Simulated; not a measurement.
Read the following structure.

```yaml
crystal:
  lattice:
    - [2.72003, 0.00000, 0.00000]
    - [-1.36001, 2.35561, 0.00000]
    - [0.00000, 0.00000, 23.59354]
  atoms:
    - { symbol: Ru, position: [0.33333, 0.66667, 0.32051] }
    - { symbol: Ru, position: [0.66667, 0.33333, 0.40826] }
    - { symbol: Ru, position: [0.33333, 0.66667, 0.50000] }
    - { symbol: Ru, position: [0.66667, 0.33333, 0.59174] }
    - { symbol: Ru, position: [0.33333, 0.66667, 0.67949] }
```

Question: Before looking at a picture, describe the arrangement of atoms.

Answer: The element is ruthenium. The cell holds five atoms. Ru takes three kinds of site: 2h with nine Ru at 2.60 to 2.72 Å; 2i with twelve Ru in an anticuboctahedral arrangement at 2.60 to 2.72 Å; 1d with twelve Ru in an anticuboctahedral arrangement at 2.67 to 2.72 Å. The contacts within bonding distance build Ru layers parallel to (001).

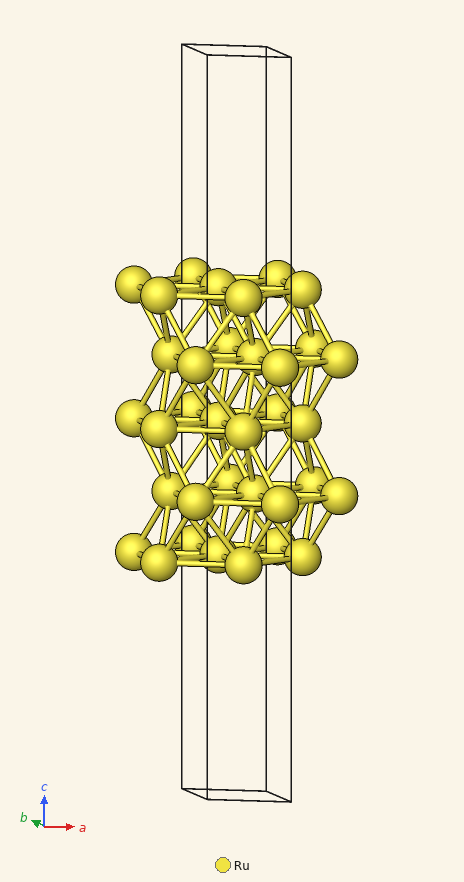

We look at a ball-and-stick model of the crystal slightly off an axis. One simulation cell is framed, with atoms on its boundary repeated. The first bonded neighbours in the surrounding cells are also shown.

It derives from a structure based on an entry of the Crystallography Open Database, from which, or from its relaxed cell, a slab was cut. The atoms were relaxed in a fixed cell with DFT PBE, scalar-relativistic, plane waves, PAW.
